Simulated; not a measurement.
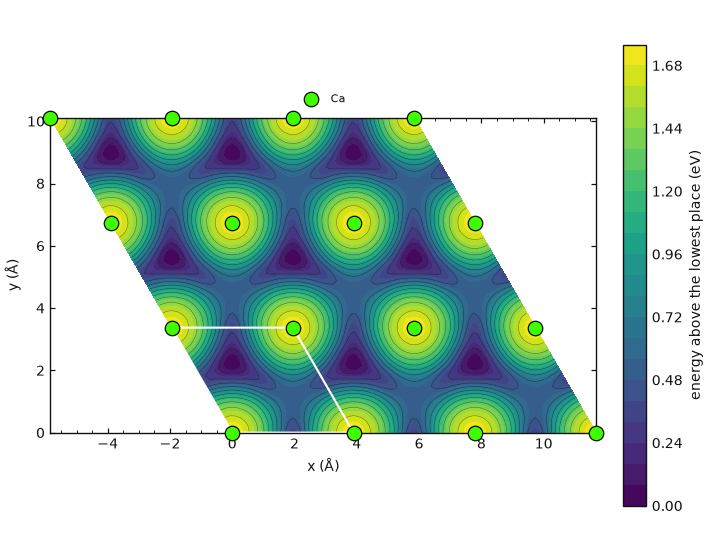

Caption: Energy of the adatom over the surface cell, seen from above for F on a slab of content CaSi₂. The map is interpolated from a 6×6 grid and repeated; circles mark the atoms within 1 Å of the top, the white lines the surface cell, whose origin is the highest atom.

The lowest grid place is (0.333, 0.667) in fractions of the surface cell, with the adatom 0.85 Å high; the highest is (0, 0), 1.74 eV above it, at a height of 1.90 Å. The adsorption energy at the lowest place is −6.86 eV, counted from the clean slab and the free adsorbate.

Calculation: energy and height of an adatom over a grid of places on the top face of the given rigid slab, only its height relaxed, places count in fractions of the surface's own cell from its highest atom, energies count from the lowest place, plane waves with PAW datasets, Γ-centred k mesh. Level: PBE, no spin polarisation.

```tsv
setting	value
wave cutoff	420 eV
k mesh	9×9×1
occupations	Gaussian
smearing width	0.1 eV
boundary	dipole corrected
surface cell	(1, 1)
```

Starting cell:
```xyz
6
Lattice="3.8939 0.0000 0.0000 -1.9469 3.3722 0.0000 0.0000 0.0000 24.8203" Properties=species:S:1:pos:R:3 pbc="T T T"
Si    0.0000    2.2481    8.5000
Si    1.9470    1.1241    9.3530
Ca    0.0000    0.0000   11.3910
Si    0.0000    2.2481   13.4538
Si    1.9470    1.1241   14.1833
Ca    0.0000    0.0000   16.0900
```

Limits of the calculation: no spin polarisation, a magnetic state may lie lower.

Run times: 11 timed runs behind this (PBE relaxation; inputs of 6 to 7 atoms) took 46 s to 4.1 min of wall time each (median 2.5 min), on one thread (processor not recorded). The program was a development build.
